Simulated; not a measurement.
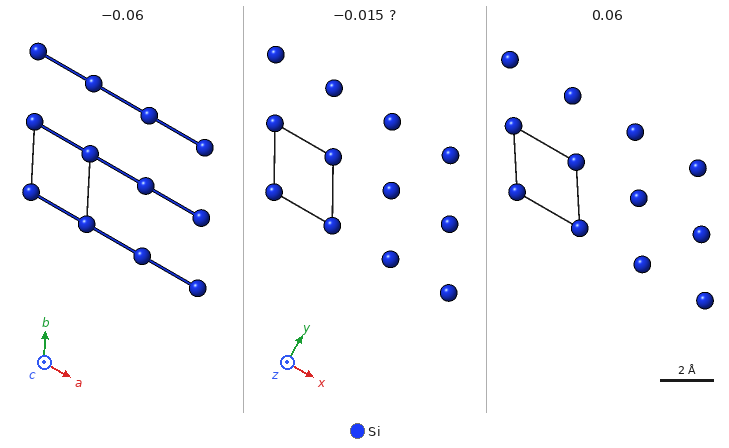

Crystalline Si (P6/mmm): the cell is strained along x and oppositely along y, with the atoms kept at their fractional coordinates. x, y and z are the Cartesian axes of the input. The picture is a ball-and-stick view of the cell of the calculation, repeated 3 × 2 × 2 with one cell outlined, seen along the c axis.

Computed with an electronic-structure code, DFT LDA, scalar-relativistic, plane waves, PAW. Settings: plane-wave cutoff 420 eV; k-point mesh 24 × 24 × 24; occupations gaussian; smearing width 0.15 eV; no spin polarisation. Energies (free energies at the smearing named) are counted from the relaxed crystal.

| strain | ΔE (meV/atom) |
| --- | --- |
| −0.0600 | 27.2 |
| −0.0450 | 15.0 |
| −0.0300 | 6.5 |
| −0.0150 | ? |
| 0.0000 | 0.0 |
| 0.0150 | 1.0 |
| 0.0300 | 4.0 |
| 0.0450 | 10.0 |
| 0.0525 | 14.0 |
| 0.0600 | 18.4 |

Fill in the missing row.

A straight line between the two neighbours gives 3.2 meV/atom. A cubic through the four nearest rows (−0.0450, −0.0300, 0.0000, 0.0150) gives, with Lagrange weights, (−0.1667)(15.0) + (0.6667)(6.5) + (0.6667)(0.0) + (−0.1667)(1.0) = 1.7 meV/atom. The calculation gives 1.7 meV/atom, so the cubic is right to the digits shown and the straight line 1.5 meV/atom too high, as the curve bends upwards here.

The whole profile:

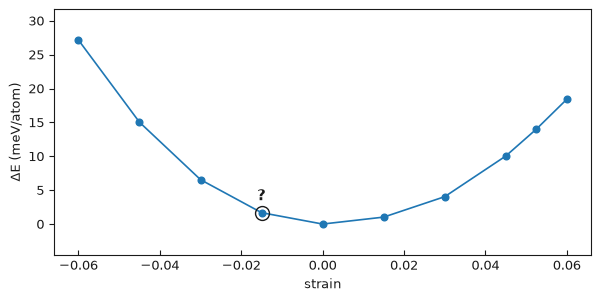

Time and hardware: 10 of the runs behind this (LDA single point) took 5.5 to 22 s of wall time each (median 15 s), on one thread of Arm Neoverse V1. Launch command: `dft run input.yaml --threads 1 --pin off --max-ram 2560MiB --backend cpu --events-out ev --progress --plain --runs-dir out`. The hosts were shared with other jobs. The program was a development build.
